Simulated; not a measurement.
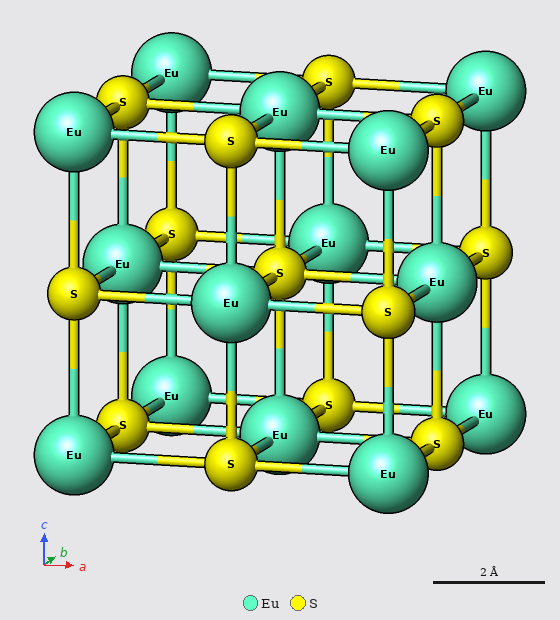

The starting point is solid EuS (set up in Fm-3m). The picture is a ball-and-stick view of the conventional cell (4 times the calculation's cell), seen slightly off an axis. Lengths and directions refer to the drawn axes.

Computed with DFT, PBE, PAW with the program's default frozen-core files, scalar-relativistic. Settings: plane-wave cutoff 420 eV; k-point mesh 10 × 10 × 10; occupations fermi dirac; smearing width 0.05 eV; collinear spin.

Now this is done to it. All lengths are scaled by −0.7 % (volume −2.0 %), the atoms keeping their fractional coordinates. No relaxation follows.

The input:
```yaml
crystal:
  lattice:
    - [0.0, 2.9585094648, 2.9585094648]
    - [2.9585094648, 0.0, 2.9585094648]
    - [2.9585094648, 2.9585094648, 0.0]
  atoms:
    - { symbol: Eu, position: [0.0, 0.0, 0.0], spin: 7.0 }
    - { symbol: S, position: [0.5, 0.5, 0.5] }
magnetization:
  spin_polarized: true
kpoints:
  mp_grid: { grid: [10, 10, 10] }
scf:
  occupations: { method: fermi_dirac, width: 0.05 }
hamiltonian:
  xc: pbe
  pseudopotentials: { kind: paw }
output:
  forces: true
  stress: true
  eigenvalues: true
  efg: { contact_densities: true }
```

Launched with:
```bash
dft run input.yaml --threads 1 --pin off --max-ram 3072MiB --backend cpu --events-out ev --progress --plain --runs-dir out
```

**Predict the response.**

The energy falls by 6.7 meV per atom. The pressure goes from −2.5 to −1.6 GPa. All forces vanish by symmetry. The absolute magnetisation per cell goes from 7.12 to 7.11 μB (net moment 6.99 and 6.98 μB). Among the bonded contacts that change: Eu–S 2.978 → 2.959 Å. The space group stays Fm-3m (No. 225).

Timing: of two timed runs behind this (inputs of 2 atoms), the shorter took 13 s of wall time and the longer 24 s, on one thread (processor not recorded). The program was a development build.
